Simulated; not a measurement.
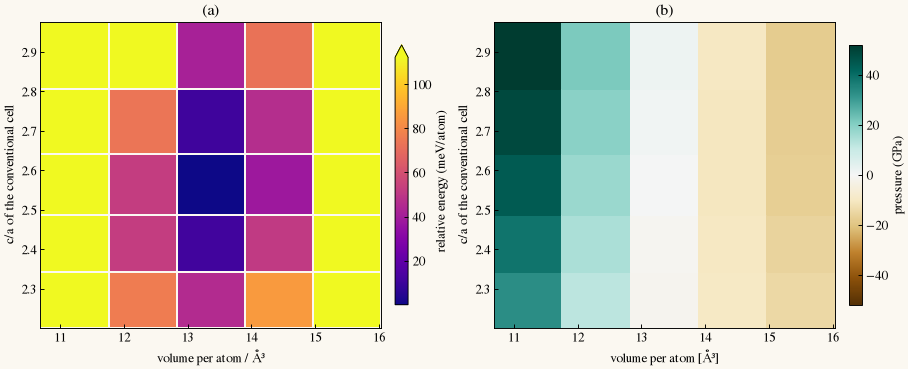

SnO₂ (I4_1/amd, No. 141; 6 atoms in the cell). 
- The energy is mapped over volume and the cell's shape.
- Coordinates scanned: (1) volume per atom; (2) c/a of the conventional cell.
- Relaxed at each point: the atoms inside the fixed cell.
- The grid has 5 × 5 points.
- Points are written as (first, second).
- Energies are in meV/atom, from the relaxed crystal.
- Method: DFT LDA, scalar-relativistic, plane waves, PAW. Settings: cutoff 520 eV, k-mesh 10×10×10, gaussian smearing 0.05 eV, no spin polarisation.

Panel (a) is the energy; panel (b) is the computed pressure, in GPa.

Drawn: one coloured cell a grid point, one colour for all values above the top of the scale.

### How does the pressure vary over the map, and what is it at the lowest grid point?

It runs from −18 GPa at (15.50 Å³, 2.892) to 52 GPa at (11.23 Å³, 2.892). At the lowest grid point, (13.36 Å³, 2.563), it is 0 GPa. The pressure is minus the slope of the energy with volume, so it vanishes at the true minimum, which need not be a grid point.

PAW datasets: the set soft_1.

The run behind this (6 atoms in its input) needed 17 min on 2 threads of Arm Neoverse V1. Launch command: `dft run input.yaml --threads 2 --pin off --max-ram 4096MiB --backend cpu --events-out ev --progress --plain --runs-dir out`. The host was shared with other jobs. The program was a development build.
